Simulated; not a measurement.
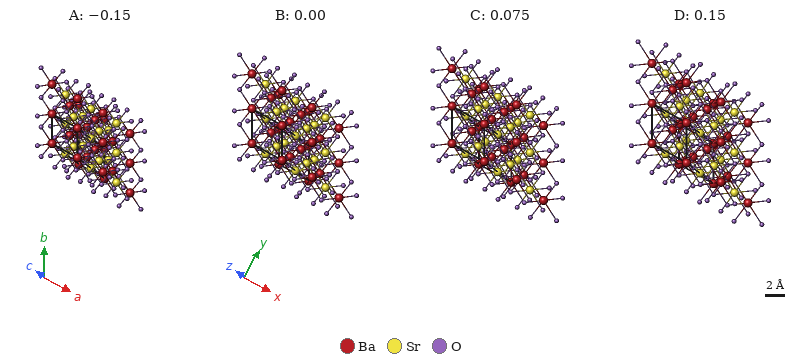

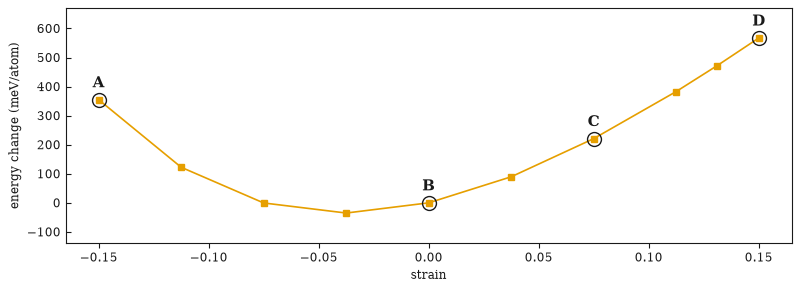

A scan of crystalline BaSrO2 (R-3m): the cell is strained equally along x and y, with the atoms kept at their fractional coordinates. x, y and z are the Cartesian axes of the input. The lettered frames are marked on the plot. Style: ball-and-stick. Shown: the conventional cell (3 times the calculation's cell), repeated 2 × 2 × 1 with one cell outlined, along the c axis, with a slight tilt. Lengths and directions refer to the drawn axes.

The calculation used an electronic-structure code, DFT LDA, scalar-relativistic, plane waves, PAW. (plane-wave cutoff 420 eV; k-point mesh 6 × 6 × 6; occupations gaussian; smearing width 0.05 eV; no spin polarisation). Energies (free energies at the smearing named) are counted from the cell as listed in its source, which wasn't relaxed.

Q: Read off the main features of the energy profile.

A: The lowest computed point lies at the strain −0.0375 (−35 meV/atom). At the ends of the scan the energy is 355 meV/atom (−0.15) and 567 meV/atom (0.15). The unrelaxed reference is under a pressure of −6.9 GPa, which tilts the curve. The distortion keeps the space group R-3m. At the strain −0.15 the cell of the drawing goes a 3.821 → 3.248 Å, b 3.821 → 3.248 Å.

Cost: 10 of the runs behind this (LDA single point; inputs of 4 atoms) took 2.7 to 4.5 s of wall time each (median 3.3 s), on one thread of Intel Xeon Platinum 8375C (Ice Lake). Launch command: `dft run input.yaml --threads 1 --pin off --max-ram 1228MiB --backend cpu --events-out ev --progress --plain --runs-dir out`. The hosts were shared, and the program was a development build.
